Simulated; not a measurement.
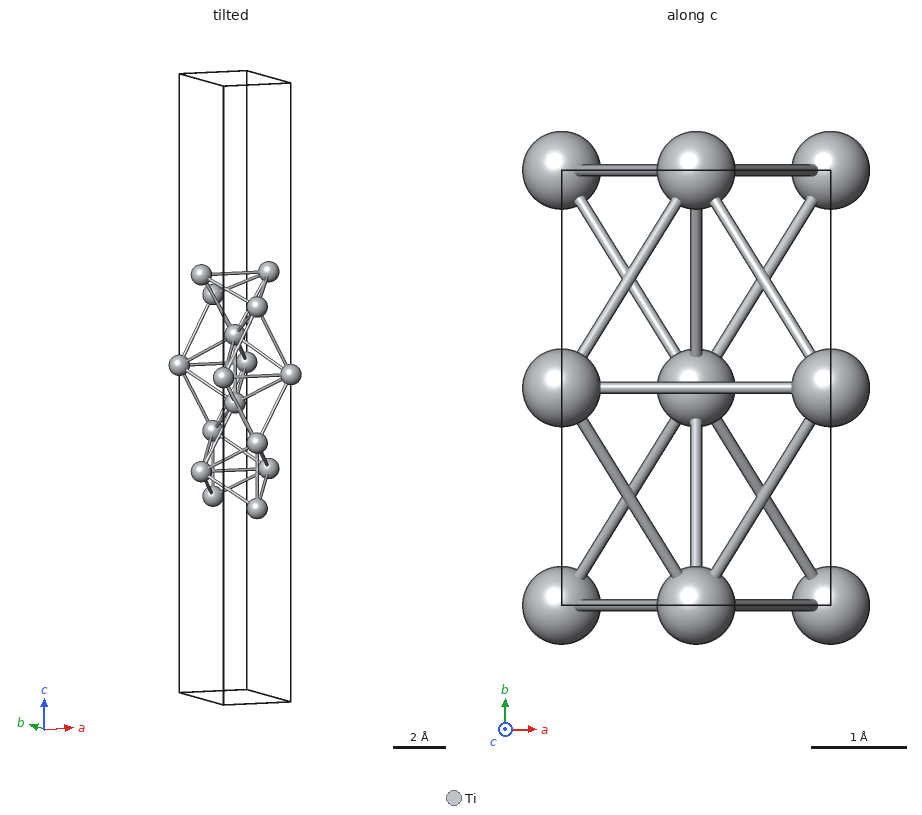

Structure drawing (ball-and-stick), viewed slightly off an axis and along the c axis. The parallelepiped is the simulation cell. Cell: a = 2.832 Å, b = 4.580 Å, c = 24.254 Å, α = 90.00°, β = 90.00°, γ = 90.00°.

Describe the crystal.

The element is titanium. The cell holds eight atoms. Coordination numbers (contacts within bonding distance): Ti 7 to 14 (mean 10.5).

Source of the structure: a structure based on an entry of the Materials Project, from which, or from its relaxed cell, a slab was cut. The atoms were relaxed in a fixed cell with DFT PBE, scalar-relativistic, plane waves, PAW.

The PBE relaxation behind this (8 atoms in its input) took 4 min (wall time) on one thread of Arm Neoverse V2, with a peak memory of 0.73 GiB. The host was shared, and the program was a development build.
